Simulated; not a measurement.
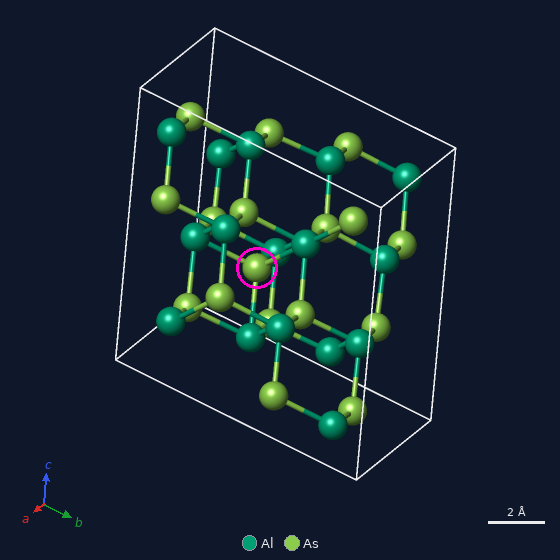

Drawn in the ball-and-stick manner and seen slightly off an axis. The edges of the supercell are marked. The host is AlAs, in a cell of 32 sites, and the cell is neutral. A ring marks the defect's site.

> What imperfection does the supercell contain?

An interstitial arsenic atom. It is bonded to four Al in a tetrahedral arrangement at about 2.5 Å.

Method used: DFT PBE, scalar-relativistic, plane waves, PAW. It ran with plane waves up to 420 eV, a 2×2×2 mesh of k-points, Gaussian smearing of 0.01 eV, collinear spins.

> Is there a net moment in the defective cell?

Yes, a net moment of 3.0 μB per cell in this solution.

The atoms were relaxed in the host's cell with DFT PBE, scalar-relativistic, plane waves, PAW.

Timing: a run of the PBE relaxation behind this (33 atoms in its input) took 45 s on 4 threads of AMD EPYC 9R14 (Zen 4), with a peak memory of 2.8 GiB. The machine was shared, so the time is rough. The program was a development build.
